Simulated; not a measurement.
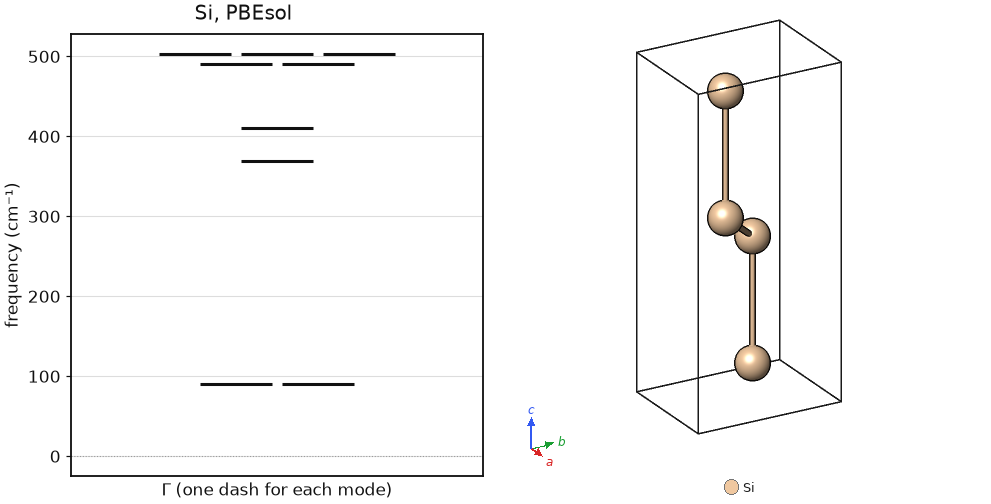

The plot gives the computed zone-centre optical phonon frequencies (the three acoustic modes are left out) for Si, space group P6_3/mmc (No. 194). The conventional cell is drawn beside the plot.

Structure:
```
CELL_PARAMETERS angstrom
3.82483 0.00000 0.00000
-1.91242 3.31240 0.00000
0.00000 0.00000 6.32380
ATOMIC_POSITIONS crystal
Si 0.33333 0.66667 0.06300
Si 0.66667 0.33333 0.56300
Si 0.33333 0.66667 0.43700
Si 0.66667 0.33333 0.93700
```

Method: perturbation theory at the zone centre of a relaxed insulator, optical modes (intensities summed over a level), dielectric tensors and Born charges, a negative frequency is imaginary, spin-unpolarised plane waves. Level: PBEsol.

| setting | value |
| --- | --- |
| periodic directions | 3 |
| potentials | PAW |
| wave cutoff | 420 eV |
| k mesh | 6×6×4 |

What do the frequencies say about stability?

No frequency is imaginary, so the structure is stable to these displacements (zone-boundary modes weren't tested here).

Where does the highest mode lie?

The highest mode lies at 504.7 cm⁻¹.

List the optical modes with their degeneracies.

90.6 (×2), 369.2, 410.4, 490.2 (×2), 503.3, 504.7 (×2) cm⁻¹.

Limits of the calculation: response not fully shown to be converged on the k mesh.

Cost: the PBEsol phonon run behind this took 48 s on 2 threads of Arm Neoverse V2, with a peak memory of 0.95 GiB. The command was `dft run input.yaml --threads 2 --pin off --max-ram 2211MiB --backend cpu --events-out ev --progress --plain --runs-dir out`. The host was shared, and the program was a development build.
